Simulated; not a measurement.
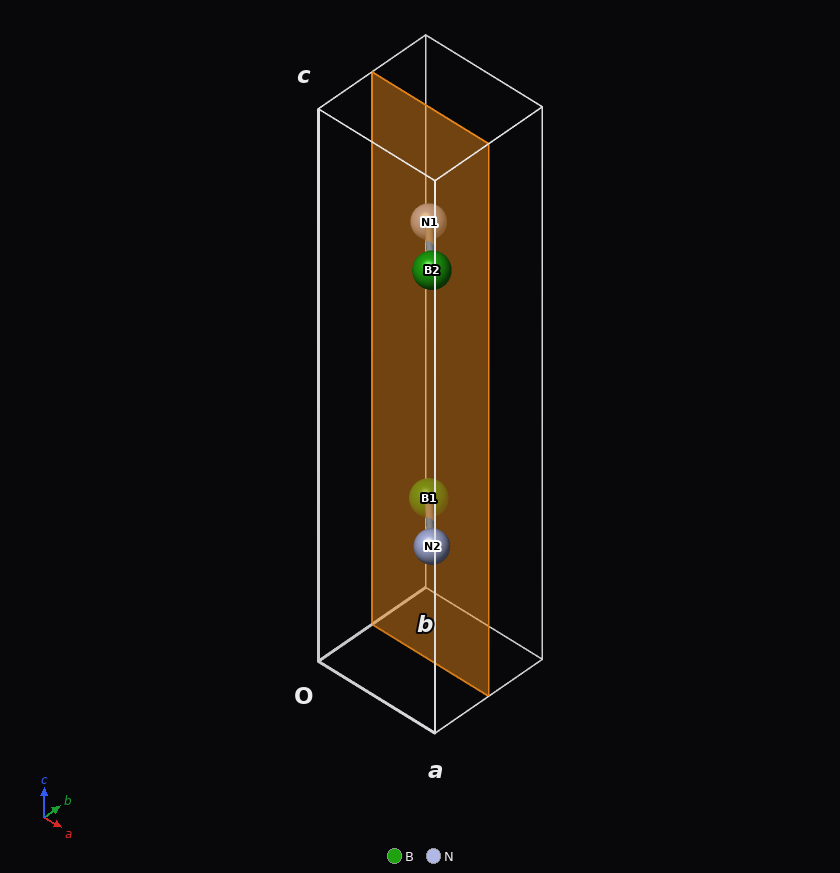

Crystal: BN, a calculation's input that goes back to an entry of the Crystallography Open Database (an earlier step may have relaxed or displaced it). The shaded plane is a symmetry element of the crystal. All values are computed from the atomic coordinates in the standard setting (tolerance 0.002 Å).

a = 2.504 Å, b = 2.504 Å, c = 6.661 Å, α = 90.00°, β = 90.00°, γ = 120.00°.

| atom | x | y | z |
| --- | --- | --- | --- |
| B1 | 0.3333 | 0.6667 | 0.2500 |
| B2 | 0.6667 | 0.3333 | 0.7500 |
| N1 | 0.3333 | 0.6667 | 0.7500 |
| N2 | 0.6667 | 0.3333 | 0.2500 |

**Is it a mirror or a glide plane, and what is the operation?**

It is a glide plane with glide vector (1/2, 0, 1/2), parallel to (0 1 0), through (1/2, 1/2, 1/2): x, y, z → x−y+1, −y+1, z+1/2.

**Onto which atom does it carry each atom (up to whole multiples of a, b and c)?**

B1 → B2, B2 → B1, N1 → N2, N2 → N1.

**What is the crystal's space group?**

P6_3/mmc (No. 194).

Timing: the PBEsol single point behind this (4 atoms in its input) needed 1.1 s (wall time) on one thread (processor not recorded). Launch command: `dft run input.yaml --threads 1 --pin off --max-ram 1228MiB --backend cpu --events-out ev --progress --plain --runs-dir out`. The program was a development build.
